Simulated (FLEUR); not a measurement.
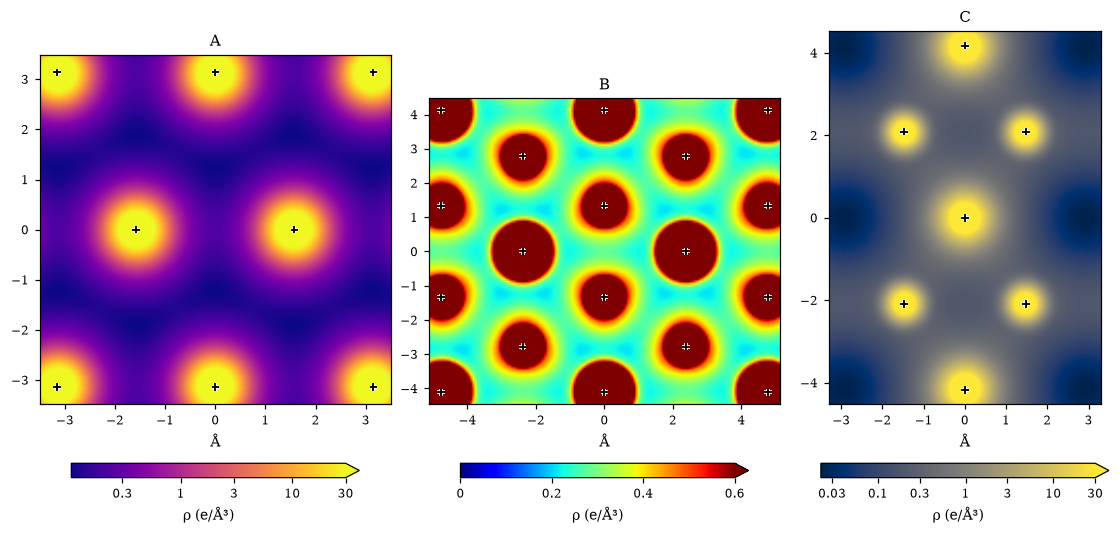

The electron density of 3 systems, each on a plane through atoms (crosses mark nuclei in the plane).

Level of theory: Kohn-Sham DFT of a periodic cell, PBE, all-electron (FLEUR).

System 1: Sb, the (101) plane of the conventional cell. Space group I4/mmm; a cell that goes back to a database of computed crystals (as listed there, or changed since), not necessarily the ambient phase.

System 2: TiSi₂, the (001) plane of the conventional cell. Space group Fddd; a cell that goes back to a database of computed crystals (as listed there, or changed since), not necessarily the ambient phase.

```xyz
24
Lattice="4.7790 0.0000 0.0000 0.0000 8.2350 0.0000 0.0000 0.0000 8.5258" Properties=species:S:1:pos:R:3 pbc="T T T"
Ti    3.5843    2.0588    2.1314
Ti    1.1948    6.1763    2.1314
Ti    1.1948    2.0588    6.3943
Ti    3.5843    6.1763    6.3943
Ti    2.3895    0.0000    0.0000
Ti    0.0000    4.1175    0.0000
Ti    0.0000    0.0000    4.2629
Ti    2.3895    4.1175    4.2629
Si    1.1948    3.3975    2.1314
Si    3.5843    7.5150    2.1314
Si    3.5843    3.3975    6.3943
Si    1.1948    7.5150    6.3943
Si    1.1948    0.7200    2.1314
Si    3.5843    4.8375    2.1314
Si    3.5843    0.7200    6.3943
Si    1.1948    4.8375    6.3943
Si    0.0000    1.3388    0.0000
Si    2.3895    5.4563    0.0000
Si    2.3895    1.3388    4.2629
Si    0.0000    5.4563    4.2629
Si    2.3895    2.7787    0.0000
Si    0.0000    6.8963    0.0000
Si    0.0000    2.7787    4.2629
Si    2.3895    6.8963    4.2629
```

System 3: Al₂Pt, the (011) plane of the conventional cell. Space group Fm-3m.

```cif
data_structure
_symmetry_space_group_name_H-M 'P 1'
_symmetry_Int_Tables_number 1
_cell_length_a 5.9100
_cell_length_b 5.9100
_cell_length_c 5.9100
_cell_angle_alpha 90.000
_cell_angle_beta 90.000
_cell_angle_gamma 90.000
_cell_volume 206.43
loop_
_atom_site_label
_atom_site_type_symbol
_atom_site_fract_x
_atom_site_fract_y
_atom_site_fract_z
_atom_site_occupancy
Pt1 Pt 0.00000 0.00000 0.00000 1
Pt2 Pt 0.50000 0.50000 0.00000 1
Pt3 Pt 0.50000 0.00000 0.50000 1
Pt4 Pt 0.00000 0.50000 0.50000 1
Al1 Al 0.75000 0.25000 0.25000 1
Al2 Al 0.25000 0.75000 0.25000 1
Al3 Al 0.25000 0.25000 0.75000 1
Al4 Al 0.75000 0.75000 0.75000 1
Al5 Al 0.25000 0.25000 0.25000 1
Al6 Al 0.75000 0.75000 0.25000 1
Al7 Al 0.75000 0.25000 0.75000 1
Al8 Al 0.25000 0.75000 0.75000 1
```

Which map belongs to which system?

Answer. Panel A is system 1, Sb: the plane holds Sb. Sb–Sb (3.15 Å): ρ at the midpoint is about 0.23 e/Å³. Panel B is system 2, TiSi₂: the plane holds Ti and Si. Ti–Si (2.74 Å): ρ is about 0.27 e/Å³ halfway. Panel C is system 3, Al₂Pt: the plane holds Pt and Al. Al–Pt (2.56 Å): ρ is about 0.44 e/Å³ halfway.

Time and hardware: 3 timed runs behind this (PBE single point) needed 25 s to 3.3 min of wall time each, on 1 to 4 threads or MPI ranks of Arm Neoverse V2. Launch command of the longest: `inpgen -f crystal.txt -profile fastHighL; mpirun -n 4 fleur_MPI -pe_per_kpt 1`. The hosts were shared with other jobs.
